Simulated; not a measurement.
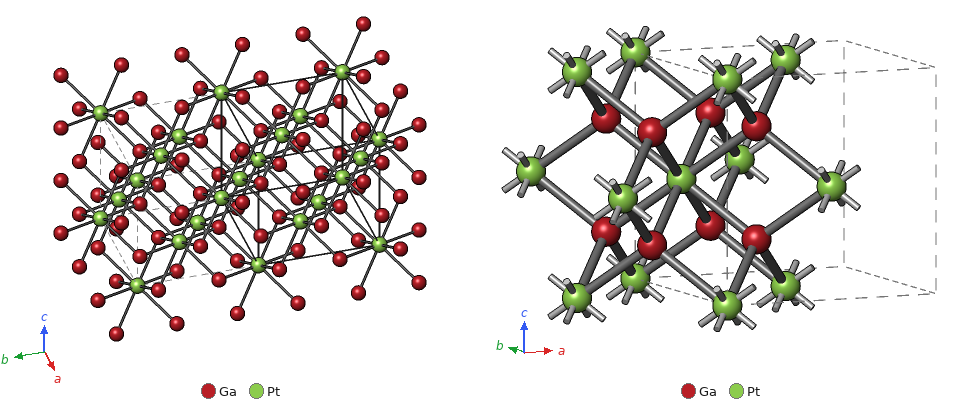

Left: the structure. Right: its underlying net. Nodes are coloured by element. Edges to nodes outside the piece are drawn as stubs.

The compound is Ga2Pt (space group Fm-3m, No. 225), taken as the end point of a relaxation at a target pressure of 5 GPa with DFT PBEsol, scalar-relativistic, plane waves, PAW.

Bonds are taken as Ga–Pt below 2.9 Å. Atoms with one bond or none are removed and atoms with two bonds are replaced by edges, until no such atom is left.

The result is a binodal (4,8)-connected, three-periodic net: Ga is a 4-connected node; Pt is an 8-connected node, in the ratio 2:1. It is the flu net, known from fluorite. It is a single net, without interpenetration.

| node | links | point symbol | coordination sequence |
| --- | --- | --- | --- |
| Ga | 4 | 4^6 | 4 22 24 82 64 182 124 322 |
| Pt | 8 | 4^12.6^12.8^4 | 8 12 48 42 128 92 248 162 |

Cost: the run behind this (3 atoms in its input) took 20 s of wall time on one thread (processor not recorded). The program was a development build.
